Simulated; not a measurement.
A series of calculations on TaS2

### Relaxation

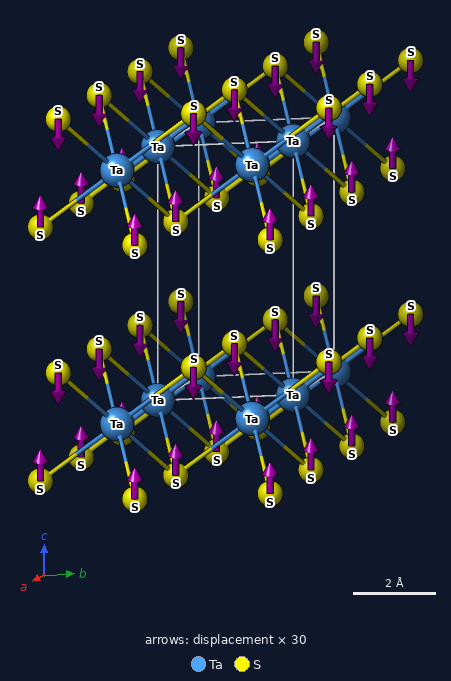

A relaxation of crystalline TaS₂ (built on the TaS2-type type). The starting structure is drawn; purple arrows show the displacements (the part carried along by the change of the cell is left out), magnified 30 times.

Style: ball-and-stick. Shown: the cell of the calculation, repeated 2 × 1 × 1 with one cell outlined, slightly off an axis.

Case: volume × 1.040.

The calculation used DFT r2SCAN, scalar-relativistic, plane waves, PAW. Settings: plane-wave cutoff 500 eV; k-point mesh 12 × 12 × 6; occupations gaussian; smearing width 0.05 eV; collinear spin; cell relaxed at fixed volume; force threshold 0.01 eV/Å; at most 40 steps.

### Which element moves most?

Sulfur: up to 0.028 Å, against 0.000 Å for tantalum.

### What happened in the run?

Over 3 accepted moves (4 points after the start) the energy falls by 2.7 meV per atom. Largest force component: 0.3 eV/Å at the start, 0.00018 eV/Å at the end. Pressure: −2.65 GPa at the start and −0.53 GPa at the end. At 1 point the geometry stayed and the basis and grid were re-selected for the new cell (energy shift of less than 0.05 meV per atom at most each time). The largest moves relative to the cell, 0.028 Å, are those of S atoms. Ta stays in place. The drawn cell changes at constant volume: a = b 3.409 → 3.390 Å (−0.5 %), c 6.337 → 6.405 Å (+1.1 %). Near-neighbour distances that change, for instance: Ta–Ta 3.409 → 3.390 Å, S–Ta 2.488 → 2.473 Å. The space group stays P-3m1 (No. 164). The program noted that the starting moments weren't kept. Cost: 50 s on 4 threads of Arm Neoverse V2, with other jobs on the host, peak memory 0.68 GiB.

Limits of the set-up: without a dispersion correction the spacing of layers or molecules that only dispersion holds together is unreliable.

### Relaxation

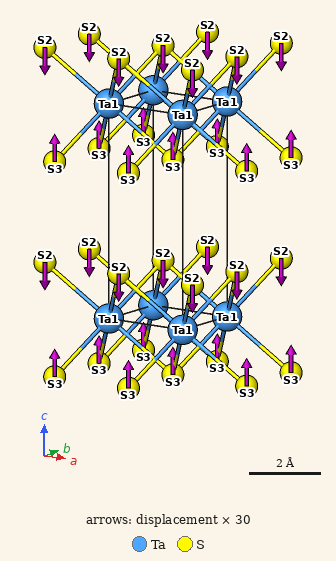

This is a relaxation of crystalline TaS2 (built on the TaS2-type type). The starting structure is drawn; purple arrows show the displacements (the part carried along by the change of the cell is left out), magnified 30 times.

The picture is a ball-and-stick view of the cell of the calculation, seen slightly off an axis.

Case: volume 20.595 Å^3/atom.

Theory: DFT r2SCAN, scalar-relativistic, plane waves, PAW. Settings: plane-wave cutoff 500 eV; k-point mesh 12 × 12 × 6; occupations gaussian; smearing width 0.05 eV; collinear spin; cell relaxed at fixed volume; force threshold 0.01 eV/Å; at most 40 steps.

**Atoms of which element are displaced furthest, and by how much?**

Sulfur: up to 0.027 Å, against 0.000 Å for tantalum.

**Describe the change and its energy.**

Over 3 accepted moves (4 points after the start) the energy falls by 2.8 meV per atom. Largest force component: 0.31 eV/Å at the start, 0.00029 eV/Å at the end. The pressure goes from −2.27 to −0.13 GPa. The SCF was repeated once at an unchanged geometry on a basis and grid sized afresh for the cell, which shifted the energy by less than 0.05 meV per atom at most. The largest moves relative to the cell, 0.027 Å, are those of S2 and S3. S2 goes along −c. Ta stays in place. The drawn cell changes at constant volume: a = b 3.401 → 3.384 Å (−0.5 %), c 6.168 → 6.231 Å (+1.0 %). Among the contacts that change: Ta1–Ta1 3.401 → 3.384 Å, Ta1–S2 2.486 → 2.471 Å. The space group stays P-3m1 (No. 164). The program noted that the starting moments weren't kept.

Limits of the set-up: without a dispersion correction the spacing of layers or molecules that only dispersion holds together is unreliable.

### A change

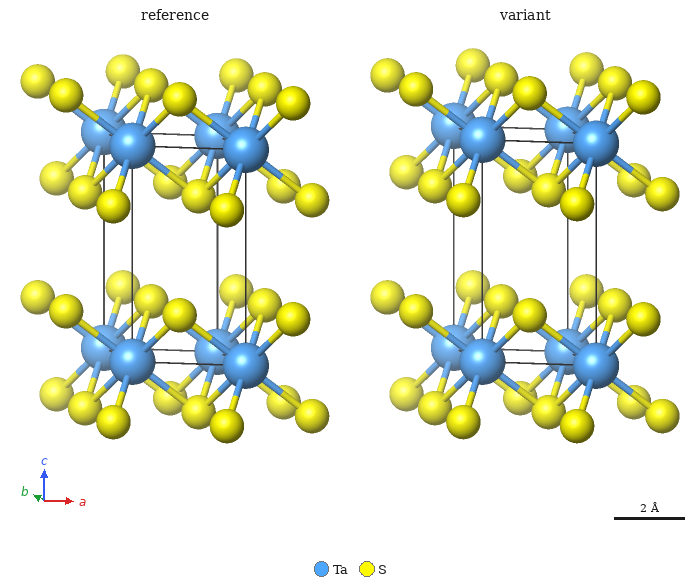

Left: solid TaS2 (built on the TaS2-type type). Right: the same structure after one change, at the same scale. The picture is a ball-and-stick view of the cell of the calculation, seen slightly off an axis.

All numbers below come from DFT r2SCAN, scalar-relativistic, plane waves, PAW. (plane-wave cutoff 500 eV; k-point mesh 12 × 12 × 6; occupations gaussian; smearing width 0.05 eV; collinear spin)

What was changed?

Answer. The volume is changed by +3.2 %. The cell's shape and the atoms are relaxed at that volume.

What does the change do?

Answer. Cell: a = b 3.384 → 3.390 Å (+0.2 %), c 6.231 → 6.405 Å (+2.8 %). Volume +3.2 %. The largest moves relative to the cell, 0.044 Å, are those of S atoms. Ta stays in place. The space group stays P-3m1 (No. 164). Energy change: +1.4 meV per atom. Pressure: −0.1 GPa before, −0.5 GPa after.

Limits of the set-up: without a dispersion correction the spacing of layers or molecules that only dispersion holds together is unreliable.

### A change

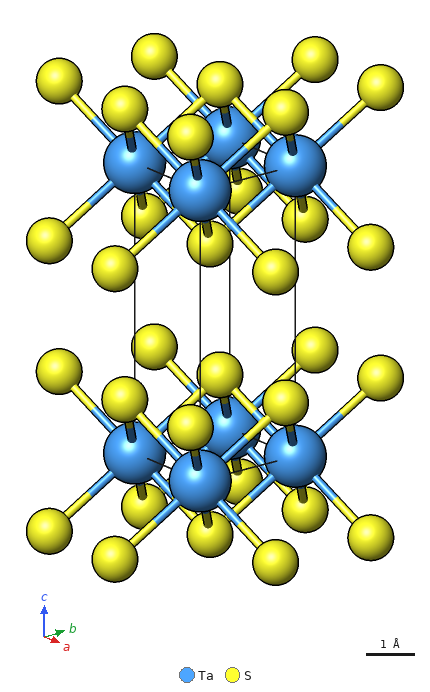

The starting point is solid TaS2 (built on the TaS2-type type). Style: ball-and-stick. Shown: the cell of the calculation, slightly off an axis.

The calculation used DFT r2SCAN, scalar-relativistic, plane waves, PAW. Settings: plane-wave cutoff 500 eV; k-point mesh 12 × 12 × 6; occupations gaussian; smearing width 0.05 eV; collinear spin.

Now this is done to it. The cell is strained by −2.0 % along [1 2 0] and none across it (volume −2.0 %), the atoms keeping their fractional coordinates. No relaxation follows.

Question: What does the calculation give for the changed structure?

Answer: Some distances before and after: S–Ta 2.471 → 2.440 to 2.463 Å. The space group (tolerance 0.01 Å) goes from P-3m1 (No. 164) to C2/m (No. 12). It costs 6.0 meV per atom. Pressure: 0.0 GPa before, 2.7 GPa after. The principal stresses (compression positive) are 5.1 GPa roughly along [1 2 0], 1.6 GPa along [1 2 −3], 1.4 GPa along a. The largest forces, 0.27 eV/Å, act on 2 S atoms of the calculation's cell.

The changed structure in the same view:

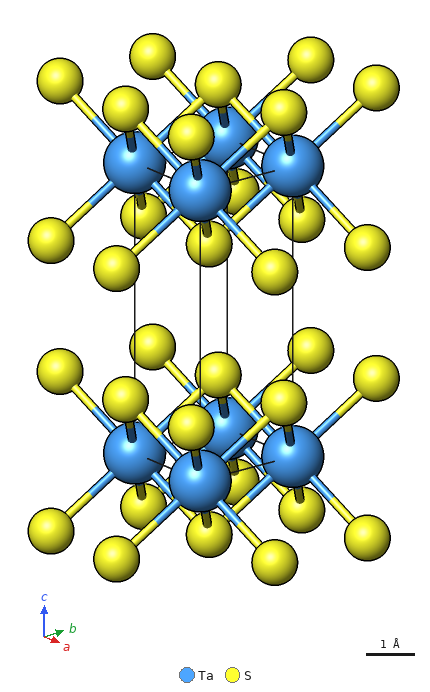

Limits of the set-up: without a dispersion correction the spacing of layers or molecules that only dispersion holds together is unreliable.
